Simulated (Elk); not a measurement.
# InRh: 7 runs along one coordinate

System: InRh (2 atoms in the cell).
Method: Kohn-Sham DFT of a periodic cell, RPBE, APW+lo converged, no spin polarisation (Elk 11.2.3 (patched build)).

The 7 runs differ only in the geometry, by an even scaling of the cell at fixed fractional positions. The structure derives from an entry of the Crystallography Open Database.

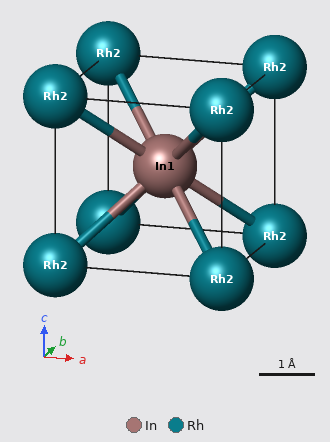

Figure 1. The structure of run 4 (ball-and-stick view of the cell of the calculation, seen slightly off an axis; atoms are numbered from 1 in the order of the input). An atom can appear more than once, as a periodic image.

## Input of run 4
```python
from ase import Atoms
from dftd3.ase import DFTD3
from dftd4.ase import DFTD4
from ase.calculators.elk import ELK, ElkProfile

atoms = Atoms(['In', 'Rh'],
              cell=[[3.1960000000, 0.0000000000, 0.0000000000],
                    [0.0000000000, 3.1960000000, 0.0000000000],
                    [0.0000000000, 0.0000000000, 3.1960000000]],
              scaled_positions=[[0.5000000000, 0.5000000000, 0.5000000000],
                                [0.0000000000, 0.0000000000, 0.0000000000]],
              pbc=True)
params = {
    'tasks': [[0]],
    'xctype': [100, 117, 130],
    'ngridk': [6, 6, 6],
    'rgkmax': 10.0,
    'gmaxvr': 20.0,
    'lmaxapw': 10,
    'lmaxo': 8,
    'nrmtscf': 1.5,
    'nxlo': 2,
    'lorbcnd': True,
    'nempty': 8,
    'epspot': 1e-06,
    'epsengy': 1e-05,
    'maxscl': 120,
    'stype': 3,
    'swidth': 0.001837466,
    'tforce': True,
}
atoms.calc = ELK(profile=ElkProfile(command="elk", sppath="./"), directory=".", **params)
print("forces (eV/A)")
print(atoms.get_forces().round(5))
print("energy (eV)", atoms.get_potential_energy())
for name, calc in [('D3', DFTD3(method='rpbe', damping='d3zero')), ('D3(BJ)', DFTD3(method='rpbe', damping='d3bj')), ('D4', DFTD4(method='rpbe'))]:
    copy = atoms.copy()
    copy.calc = calc
    print("dispersion", name, "energy (eV)", copy.get_potential_energy())
print("Fermi level (eV)", atoms.calc.get_fermi_level())
```

Command:
```bash
OMP_NUM_THREADS=2 python run.py
```

Run 3 has the same physical settings and fractional positions; its lattice vectors (Å) are:
```
   3.174550    0.000000    0.000000
   0.000000    3.174550    0.000000
   0.000000    0.000000    3.174550
```

## Results, with one run withheld

```csv
run,volume per atom (Å³),"free energy per atom, from the lowest run given (meV)"
1,15.343,130.91
2,15.670,88.26
3,15.996,?
4,16.323,30.67
5,16.649,13.93
6,16.976,3.97
7,17.302,0.00
```

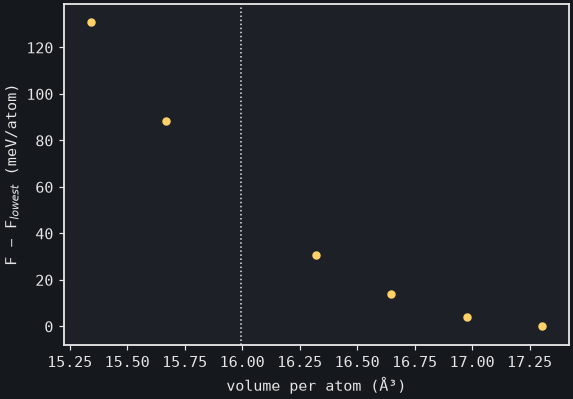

Figure 2. Free energy per atom of the runs given; the dotted line marks run 3.

What should run 3 give?

A cubic polynomial in V^(−2/3) (the Birch–Murnaghan form), fitted to the 6 runs given, misses them by at most 0.05 meV per atom. With x = V^(−2/3) − 0.15522 Å⁻², it reads F = 28.917 + 9589.2 x + 8.0819e+05 x² + 2.5478e+06 x³ (meV per atom). At run 3 it gives 55.23 meV per atom, and the run itself gives 55.21. The fit has no minimum inside this range.

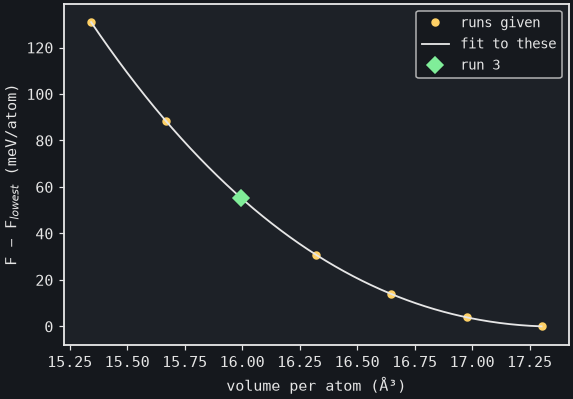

Figure 3. The fit and the withheld run.

## End of the output (run 3)
```
[...]
 core                        :    58.00000000
 valence                     :    36.00000000
 interstitial                :    3.057210039
 muffin-tins (core leakage)
  species : 1 (In)
   atom 1                    :    47.17908445     (  0.3018379398E-03)
  species : 2 (Rh)
   atom 1                    :    43.76370551     ( -0.1085496915E-05)
 total in muffin-tins        :    90.94278996
 total calculated charge     :    93.99983924
 total charge                :    94.00000000
 error                       :   0.1607554816E-03

┌──────────────────────────────┐
│ Self-consistent loop stopped │
└──────────────────────────────┘

Warning : core states of species 1 leak from the muffin-tin :   0.3018379398E-03

Wrote STATE.OUT

Warning : forces can be off the total's slope at a low rgkmax or by a GGA

Forces :
 species :    1 (In)
  atom :    1
   Hellmann-Feynman          :     0.00000000    0.00000000    0.00000000
   IBS                       :    -0.00000000   -0.00000000    0.00000000
   total force               :    -0.00000000    0.00000000    0.00000000
   total magnitude           :     0.00000000
 species :    2 (Rh)
  atom :    1
   Hellmann-Feynman          :     0.00000000    0.00000000    0.00000000
   IBS                       :    -0.00000000   -0.00000000    0.00000000
   total force               :     0.00000000   -0.00000000    0.00000000
   total magnitude           :     0.00000000
```

Warnings of the run: core states of species 1 leak from the muffin-tin; forces can be off the total's slope: 2 to 8 per cent in diamond at rgkmax 7 and under, 4e-4 Ha/bohr in iron by PBE: check them with a larger rgkmax.

Timing: 7 timed runs behind this (RPBE equation of state; inputs of 2 atoms) took 29 to 32 s of wall time each (median 32 s), on 2 threads of Intel Xeon Platinum 8488C (Sapphire Rapids). The hosts were shared with other jobs.
